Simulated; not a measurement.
```
Si C
1.0
     0.00000   -6.67061    6.36502
     0.00000    6.67061    6.36502
    -7.70256    0.00000   -6.36502
Si C
32 1
Direct
  0.48539 0.32298 0.74786
  0.73732 0.57473 0.25202
  0.10883 0.44793 0.50189
  0.60700 0.94616 0.49842
  0.97189 0.81199 0.74271
  0.87850 0.19829 0.00016
  0.35716 0.69717 0.00022
  0.22918 0.06936 0.25769
  0.66844 0.34968 0.46837
  0.94080 0.61763 0.00046
  0.31306 0.50524 0.25948
  0.82555 0.98849 0.25699
  0.20053 0.88159 0.53268
  0.05375 0.24619 0.74096
  0.56902 0.73183 0.74382
  0.50485 0.10546 0.99955
  0.66924 0.50152 0.73666
  0.93273 0.76515 0.26417
  0.29303 0.64395 0.50938
  0.78377 0.13497 0.49123
  0.15246 0.02859 0.77375
  0.05188 0.39395 0.00029
  0.56189 0.86342 0.00037
  0.37930 0.25504 0.22752
  0.87292 0.54274 0.49444
  0.12825 0.80463 0.00019
  0.50468 0.67522 0.24965
  0.00379 0.17727 0.25207
  0.37844 0.04828 0.50587
  0.25521 0.42582 0.75070
  0.75200 0.92542 0.74830
  0.65808 0.31078 0.99970
  0.32127 0.14355 0.00064
```

Level of theory: DFT PBE, scalar-relativistic, plane waves, PAW.

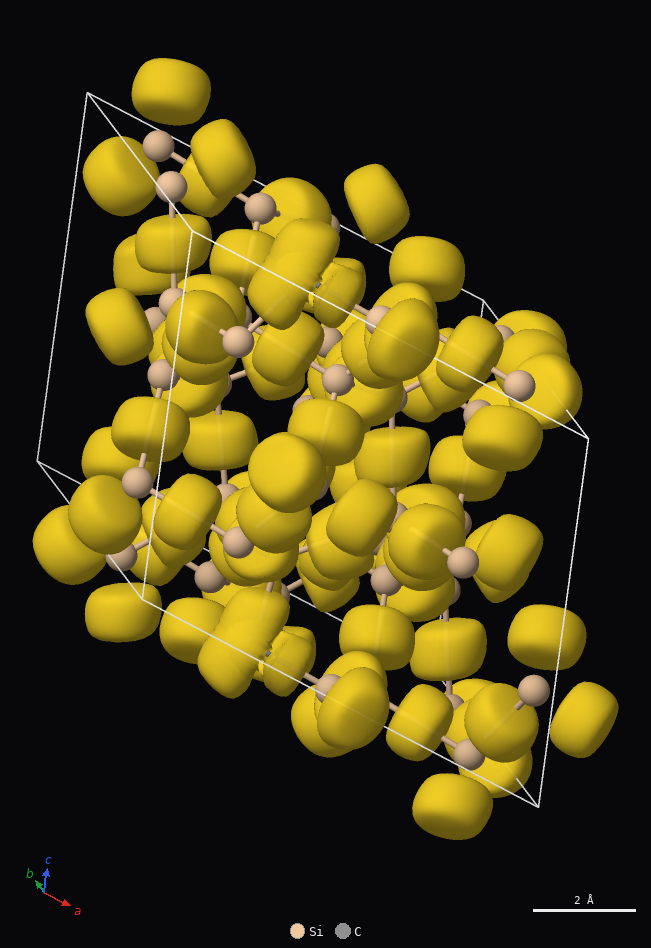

Si$_{32}$C (cell with a defect). Isosurface of the ELF at 0.75 (yellow), seen slightly off an axis. Only the valence region is drawn (cores and ρ < 0.01 e/Å³ removed). Sticks mark near contacts.

In a PAW calculation such maps are meaningful between the atoms, not at the nuclei.

Q: Where are the electrons localised?

A: At this value the surface marks out 62 regions between bonded Si–Si atoms (shared pairs) and one region on C in which the atom's valence shell and bonds are merged, counted in one cell of 33 atoms. Regions shared between cells count once.

Values along some short contacts:
Si–C (1.75 Å): the ELF peaks at about 0.90 between the atoms; a covalent bond. Si–Si (2.31 Å): the ELF peaks at about 0.95 between the atoms, as expected for a covalent bond.

Run time: a run of the PBE relaxation behind this (33 atoms in its input) took 2 min (wall time) on 4 threads of Intel Xeon Platinum 8488C (Sapphire Rapids), with a peak memory of 1.6 GiB. Launch command: `dft run input.yaml --threads 4 --pin off --max-ram 8192MiB --backend cpu --events-out ev --progress --plain --runs-dir out`. The host was shared, and the program was a development build.
